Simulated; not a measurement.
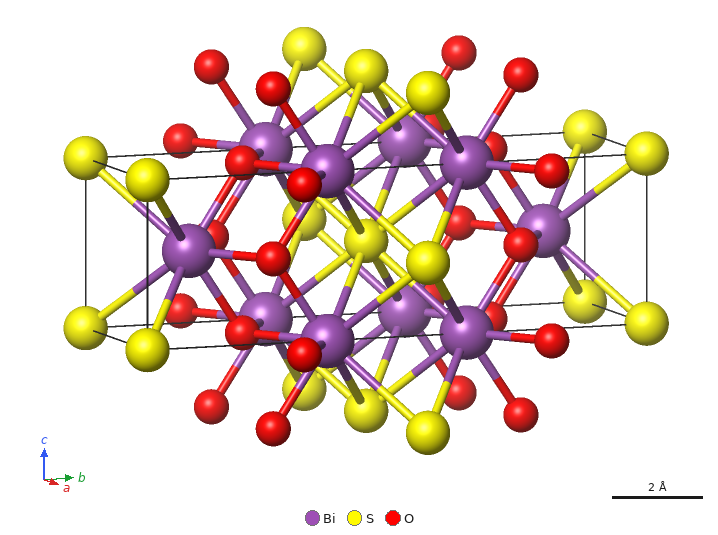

Shown here is a ball-and-stick view of the crystal, taken slightly off an axis. The simulation cell is outlined; an atom on or near a face, edge or corner is repeated at each equivalent position. Some atoms of the next cells are drawn as well.

```xyz
10
Lattice="3.8218 0.0000 0.0000 0.0000 11.9079 0.0000 0.0000 0.0000 3.8187" Properties=species:S:1:pos:R:3 pbc="T T T"
Bi    1.8239   10.2135    1.9094
Bi    1.9979    1.6944    1.9094
Bi    3.7348    7.6484    0.0000
Bi    0.0870    4.2595    0.0000
S     0.0000   11.9079    0.0000
S     1.9109    5.9540    1.9094
O     1.8473    8.9300    0.0000
O     1.9745    2.9779    0.0000
O     3.7582    8.9319    1.9094
O     0.0636    2.9760    1.9094
```

The numbers come from DFT PBEsol, scalar-relativistic, plane waves, PAW, using a kinetic-energy cutoff of 420 eV, an 8×4×8 sampling of the Brillouin zone, Gaussian smearing of 0.02 eV, no spin polarisation.

> What net charge does each kind of atom have (Bader)?

Bi +1.69 e; S -1.05 e; O -1.16 e.

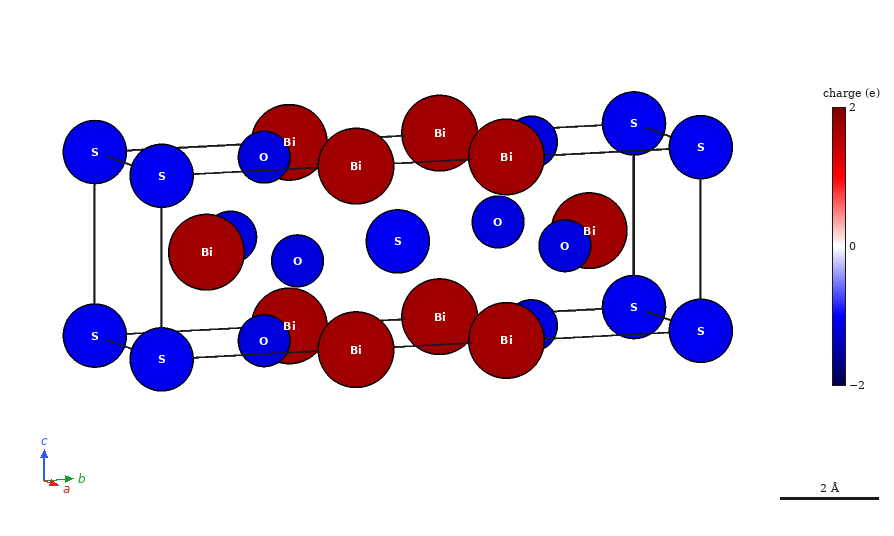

The atoms coloured by those charges.

It goes back to a structure listed in the Materials Project. Earlier steps of the study, as a rule a relaxation of our own, may have changed the cell and positions, so they can lie some per cent off the listed ones. It went into a calculation with the program.

Run time: a run of the PBEsol single point behind this (10 atoms in its input) took 69 s of wall time on 2 threads of AMD EPYC 9R45 (Zen 5), with a peak memory of 1.6 GiB. Launch command: `dft run input.yaml --threads 2 --pin off --max-ram 5120MiB --backend cpu --events-out ev --progress --plain --runs-dir out`. The host was shared, and the program was a development build.
